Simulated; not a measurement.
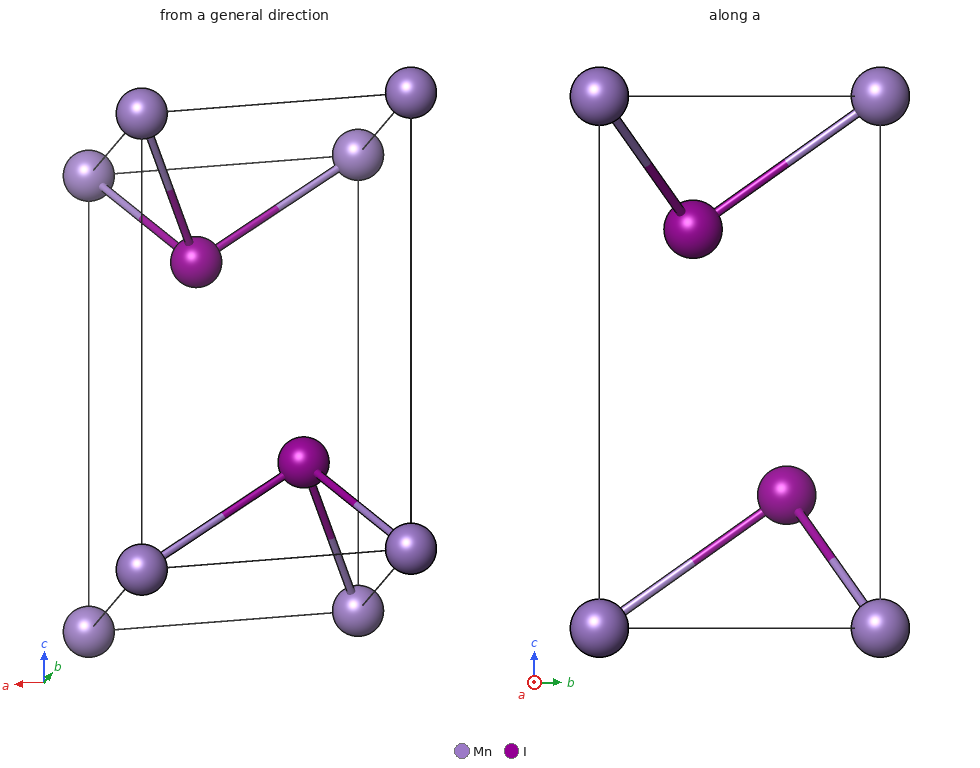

Shown here is a ball-and-stick view of the crystal, taken from a general direction and along the a axis. The frame is the conventional unit cell; atoms at its boundary are shown with their periodic copies.

Bond cut-offs: I–Mn up to 3.61 Å (cut-off distances).

What composition does the cell have?

Answer. MnI₂. The cell holds 1 Mn, 2 I, counting shared atoms by their share.

What kind of lattice is this?

Answer. Primitive hexagonal lattice; the crystal system is trigonal.

What space-group symmetry does the structure have?

Answer. P-3m1 (No. 164), with Mn on 1a and I on 2d.

How do the bonded atoms link up through the crystal?

Answer. The bonds build MnI2 layers parallel to (001).

The initial geometry was a structure as deposited in the Crystallography Open Database. Earlier steps of the study may have refined or changed the cell and positions. It went into a calculation with the program.

The PBE+D3(BJ) single point behind this (3 atoms in its input) needed 14 s (wall time) on one thread of Arm Neoverse V2. The host was shared with other jobs. The program was a development build.
